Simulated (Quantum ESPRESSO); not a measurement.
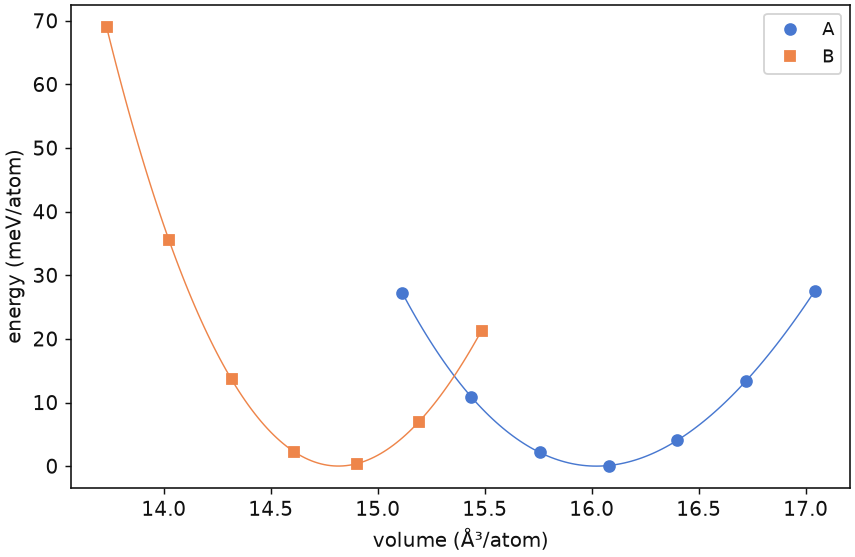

The figure compares two calculations of the energy against volume, each curve from its own zero. The first is for TiPd, space group Pm-3m (No. 221).

The cell holds 2 atoms.

Calculation (Quantum ESPRESSO 7.5): plane-wave DFT, no spin polarisation; energies at scaled volumes of the given cell, shape and fractions fixed, counted from the fit's minimum, third-order Birch-Murnaghan fit. Level: PBE.

| setting | value |
| --- | --- |
| k mesh | 8×8×8 |
| occupations | Fermi–Dirac |
| smearing width | 0.05 eV |
| potentials | SSSP 1.3 efficiency PBE |
| wave cutoff | 816.3 eV |
| density cutoff | 5987 eV |

In the second, Pd is replaced by Os on all its sites, which gives TiOs in the same structure. The second calculation uses wave cutoff 748.313 eV and k mesh 9×9×9.

### Which of A and B is the second calculation, and what did the change do?

B. The equilibrium volume falls from 16.02 to 14.82 Å³/atom (−7.5 %) and the bulk modulus rises from 152 to 244 GPa (+61 %).

V0 and the bulk modulus come from third-order Birch–Murnaghan fits.

Of two timed runs behind this (PBE equation of state; inputs of 2 atoms), the shorter needed 3.3 min of wall time and the longer 3.6 min, on one thread of Arm Neoverse V1 or Arm Neoverse V2. Launch command: `OMP_NUM_THREADS=1 pw.x -in pw.in > pw.out`. The hosts were shared with other jobs.
